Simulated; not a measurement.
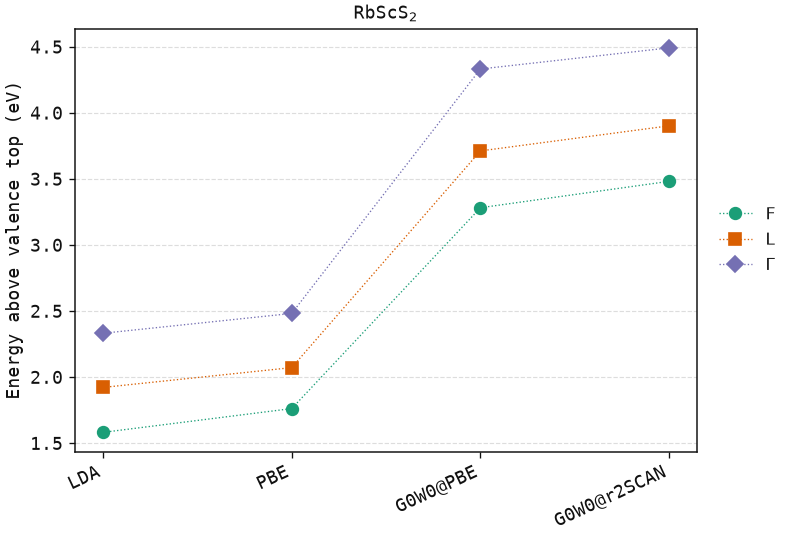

Lowest conduction level at each named k point, counted from the valence-band top at Γ, by several methods on one cell of RbScS2, space group R-3m, 4 atoms in the primitive cell, relaxed with r2SCAN; a = 3.851 Å, c = 22.752 Å (hexagonal axes). All runs are without spin-orbit coupling and carry no moments. In reduced coordinates of the cell that was run, F is (0.5, 0.5, 0) and L is (0.5, 0, 0).

**How do the methods rank at F?**

From low to high: LDA 1.58, PBE 1.76, G0W0@PBE 3.28, G0W0@r2SCAN 3.48 eV.

**Do the methods agree on which of these conduction levels is lowest?**

Yes: all put it at F.

| method | program | F (eV) | L (eV) | Γ (eV) |
| --- | --- | --- | --- | --- |
| LDA | unnamed code | 1.58 | 1.92 | 2.33 |
| PBE | unnamed code | 1.76 | 2.07 | 2.48 |
| G0W0@PBE | unnamed code | 3.28 | 3.71 | 4.33 |
| G0W0@r2SCAN | unnamed code | 3.48 | 3.90 | 4.49 |

Settings. LDA: built-in PAW set, 8×8×8 k mesh, 420 eV cutoff, fixed occupations. PBE: built-in PAW set, 8×8×8 k mesh, 420 eV cutoff, Fermi-Dirac smearing of 0.02 eV. G0W0@PBE: PBE, built-in PAW set, 4×4×4 k mesh, 420 eV cutoff, fixed occupations, G0W0 with empty bands 290, screening cutoff 120 eV and frequency treatment contour deformation. G0W0@r2SCAN: r2SCAN, built-in PAW set, 4×4×4 k mesh, 500 eV cutoff, fixed occupations, G0W0 with empty bands 366, screening cutoff 140 eV and frequency treatment contour deformation.

These are four of the 8 methods that were run on this cell. LDA and G0W0@r2SCAN: the PAW data sets were made with another functional. LDA, GGA and most meta-GGA functionals understate gaps. G0W0@PBE and G0W0@r2SCAN: the k mesh is coarse, so the values aren't converged. The GW runs differ in bands or cutoffs. The GW values are at finite bands, cutoffs and mesh, short of the basis limit.

Cost: 4 timed runs behind this (inputs of 4 atoms) took 8.6 s to 7.7 min of wall time each, on 2 threads of Arm Neoverse N1 or Arm Neoverse V2. Of these: LDA single point, 8.6 s; PBE band structure, 10 s. Launch command of the longest: `dft run input.yaml --threads 2 --pin off --max-ram 2211MiB --backend cpu --events-out ev --progress --plain --runs-dir out`. The times give a sense of scale, and aren't a controlled comparison. The hosts were shared, and the program was a development build.
